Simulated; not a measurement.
System: SnSe₂, space group P-3m1 (No. 164).

Starting cell:
```yaml
crystal:
  lattice:
    - [3.81100, 0.00000, 0.00000]
    - [-1.90550, 3.30042, 0.00000]
    - [0.00000, 0.00000, 6.13700]
  atoms:
    - { symbol: Sn, position: [0.00000, 0.00000, 0.00000] }
    - { symbol: Se, position: [0.33333, 0.66667, 0.25000] }
    - { symbol: Se, position: [0.66667, 0.33333, 0.75000] }
```

Method: one atom of a crystal moved over a plane, all else fixed, by plane-wave density functional theory with PAW datasets, free energies less that of the undisturbed cell. Level: PBEsol, no spin polarisation.

- wave cutoff: 420 eV
- k mesh: 6×6×4
- occupations: Gaussian
- smearing width: 0.05 eV
- k shift: (0, 0, 0) (mesh steps)
- start: as given
- moved atom: 2
- direction 1: (0.7071, 0.7071, 0) (Cartesian unit vector)
- direction 2: (0, 0, 1) (Cartesian unit vector)

Describe the result: the map of the energy change over displacement d2 and displacement d1. The grid: displacement d2 −0.3, −0.15, 0, 0.15, 0.3 Å; displacement d1 −0.3, −0.15, 0, 0.15, 0.3 Å.

At the origin the energy is lower than all eight neighbouring grid points, so a minimum lies at or close to the given structure. The energy change is least, 0.00 eV/cell, at displacement d2 of 0 Å and displacement d1 of 0 Å, and largest, 1.06 eV/cell, at displacement d2 of −0.3 Å and displacement d1 of 0.3 Å. Near the origin the softest direction lies along displacement d1; the curvature across the valley is 2.3 times that along it.

Energy change (eV/cell); rows displacement d1 (Å), columns displacement d2 (Å):
```
       -0.3  -0.15     0  0.15   0.3
 -0.3  0.93   0.42  0.15  0.11  0.24
-0.15  0.68   0.25  0.04  0.04  0.21
    0  0.59   0.19  0.00  0.02  0.20
 0.15  0.70   0.26  0.05  0.05  0.21
  0.3  1.06   0.50  0.20  0.15  0.26
```

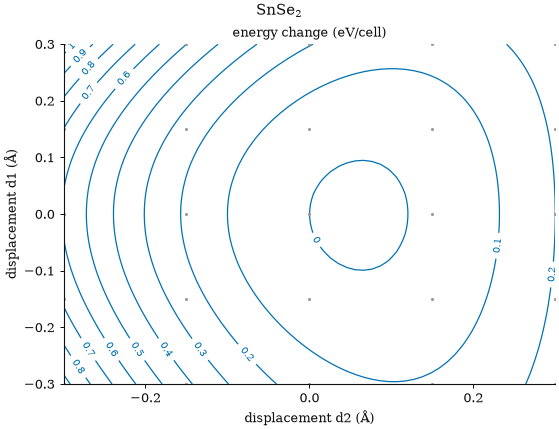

Limits of the calculation: coarse k mesh; gap closes along the scan on a mesh chosen for the insulator; reference crystal is not relaxed.

Cost: 25 of the runs behind this (PBEsol single point; inputs of 3 atoms) took 5.7 to 31 s of wall time each (median 26 s), on one thread of Arm Neoverse N1. Launch command: `dft run input.yaml --threads 1 --pin off --max-ram 2560MiB --backend cpu --events-out ev --progress --plain --runs-dir out`. The hosts were shared with other jobs. The program was a development build.
